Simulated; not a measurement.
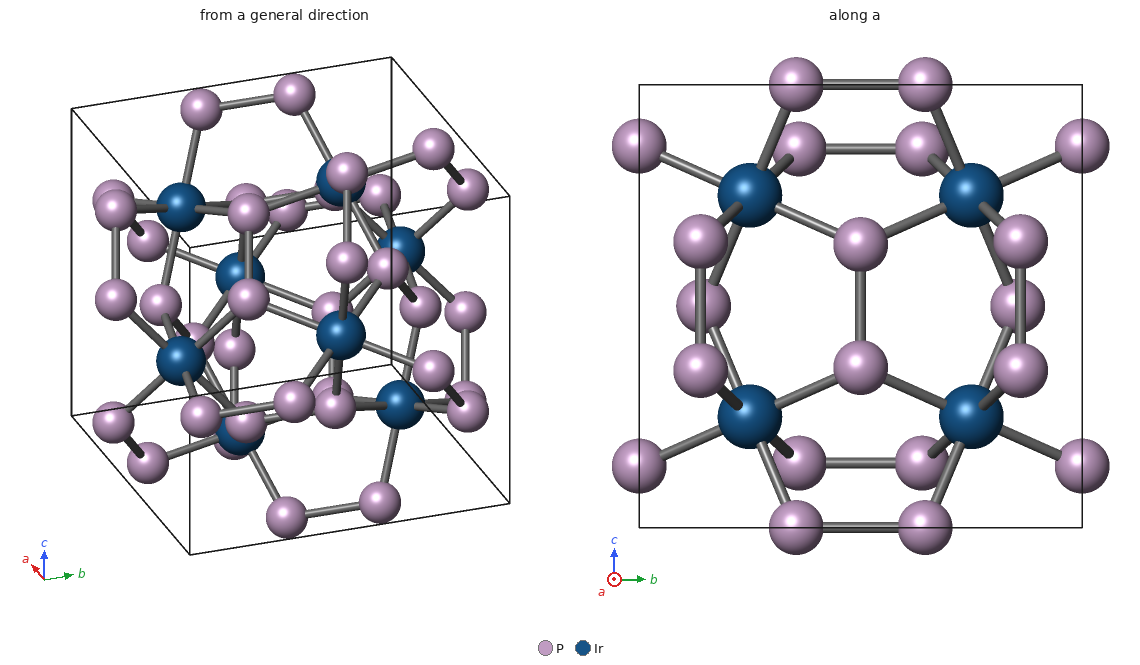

Drawn in the ball-and-stick manner and seen from a general direction and along the a axis. The wireframe shows the conventional unit cell.

The composition is P3Ir.

Q: Describe the environment of the Ir atoms.

A: Six P in a distorted octahedral arrangement.

Q: What kind of network do the bonds form?

A: The bonds build a three-dimensional framework.

Origin of the cell: a structure listed in the Materials Project. Earlier steps of the study may have refined or changed the cell and positions. It was the input of a calculation with the program.

The PBE single point behind this took 16 s on one thread of Intel Xeon Platinum 8259CL (Skylake/Cascade Lake). Shared host; development build.
